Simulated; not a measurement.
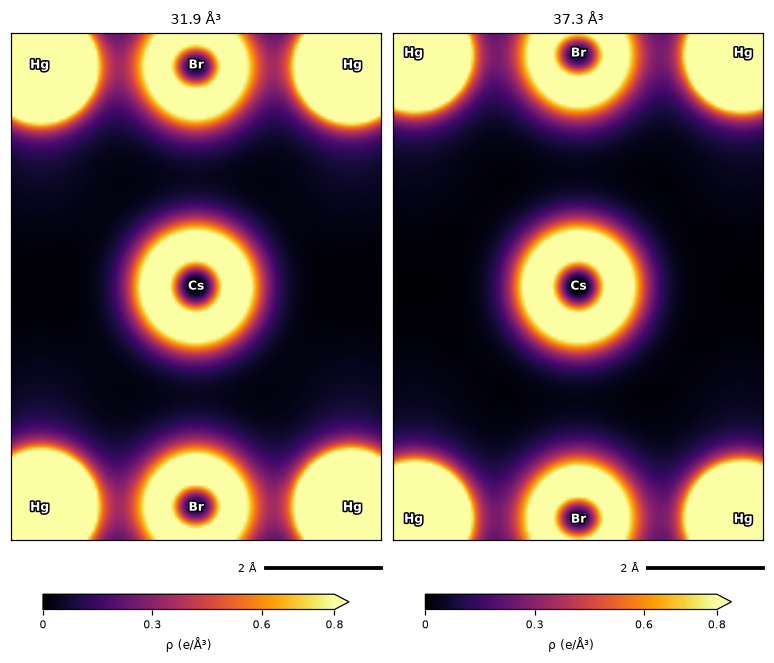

CsHgBr₃. The valence electron density of cells scaled evenly to different volumes (given per atom above each panel), on the (11̄0) plane of each (indices in the axes of the cell below), at one length scale and on one colour scale.

Computed with an electronic-structure code, DFT PBEsol, scalar-relativistic, plane waves, PAW.

In a PAW calculation such maps are meaningful between the atoms, not at the nuclei.

The largest cell:

```yaml
crystal:
  lattice:
    - [5.71258, 0.00000, 0.00000]
    - [0.00000, 5.71258, 0.00000]
    - [0.00000, 0.00000, 5.71258]
  atoms:
    - { symbol: Cs, position: [0.00000, 0.00000, 0.00000] }
    - { symbol: Hg, position: [0.50000, 0.50000, 0.50000] }
    - { symbol: Br, position: [0.00000, 0.50000, 0.50000] }
    - { symbol: Br, position: [0.50000, 0.00000, 0.50000] }
    - { symbol: Br, position: [0.50000, 0.50000, 0.00000] }
```

| volume (Å³/atom) | Hg–Br contact in the plane (Å) | ρ at its midpoint (e/Å³) | pressure (GPa) | 
| --- | --- | --- | --- |
| 31.86 | 2.710 | 0.349 | 2.1 | 
| 33.89 | 2.767 | ? | ? | 
| 37.28 | 2.856 | 0.267 | −2.1 | 

Q: Estimate the missing row, and compare with the calculation.

A: Over the known rows ln ρ falls by 1.83 per Å of Hg–Br distance (the line through the two), which gives 0.314 e/Å³ at 2.767 Å; the calculation gives 0.312 e/Å³. For the pressure, a straight line in volume between the neighbouring rows gives 0.5 GPa; the calculation gives 0.0, lower because pressure rises ever faster on compression.

Run times: 3 timed runs behind this (PBEsol single point; inputs of 5 atoms) needed 6.9 to 51 s of wall time each, on one thread of Arm Neoverse V2. Launch command: `dft run input.yaml --threads 1 --pin off --max-ram 2560MiB --backend cpu --events-out ev --progress --plain --runs-dir out`. The hosts were shared, so the times are rough. The program was a development build.
